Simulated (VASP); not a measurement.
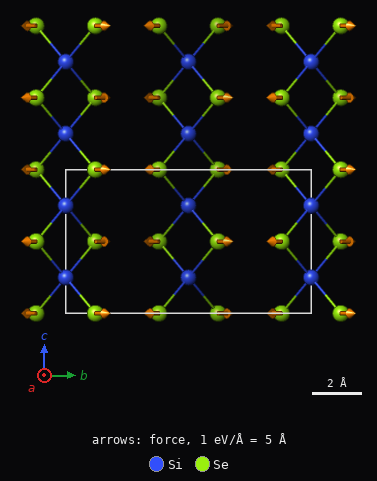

Starting geometry of a crystal of SiSe2 (set up in Ibam) with the computed forces as orange arrows. Style: ball-and-stick. Shown: the conventional cell (2 times the calculation's cell), repeated 1 × 1 × 2 with one cell outlined, along the a axis. Lengths and directions refer to the drawn axes.

The run lets cell and atoms move.

Level of theory: Kohn-Sham DFT of a periodic cell, PBEsol, VASP PAW PBE potentials, recommended in VASP.

The input:
```
  PREC = Accurate
  ENCUT = 600
  EDIFF = 1E-6
  ISMEAR = 0
  SIGMA = 0.03
  LREAL = False
  LASPH = True
  NELM = 80
  ALGO = Normal
  ISIF = 3
  LWAVE = False
  LCHARG = False
  GGA = PS
  IBRION = 2
  NSW = 90
  EDIFFG = -0.01
  KPAR = 2
```

Run as
```bash
cat potpaw_PBE.64/Si/POTCAR potpaw_PBE.64/Se/POTCAR > POTCAR
mpirun -np 2 vasp_std > vasp.out
```

Question: Is this structure relaxed? If not, where do the atoms go?

Answer: It isn't relaxed: the largest force vector, on Se atoms, is 0.17 eV/Å. The atoms end up moving mostly along the starting forces (cosine between the two patterns 1.00). The largest moves relative to the cell, 0.072 Å, are those of Se atoms. Si stays in place. The drawn cell changes as follows: a 6.224 → 6.147 Å (−1.2 %), b 10.020 → 9.463 Å (−5.6 %), c 5.871 → 5.852 Å (−0.3 %); the volume changes by −7.0 %. Near-neighbour distances that change, for instance: Se–Si 2.284 → 2.292 Å. The space group stays Ibam (No. 72). The energy falls by 2.8 meV per atom in 18 geometry steps. The largest force component goes from 0.13 to 0.009 eV/Å. Pressure: 0.25 GPa at the start and 0.03 GPa at the end.

The PBEsol cell relaxation behind this (6 atoms in its input) needed 13 min (wall time) on 2 MPI ranks of Intel Xeon 6975P-C (Granite Rapids). The host was shared, so the time is rough.
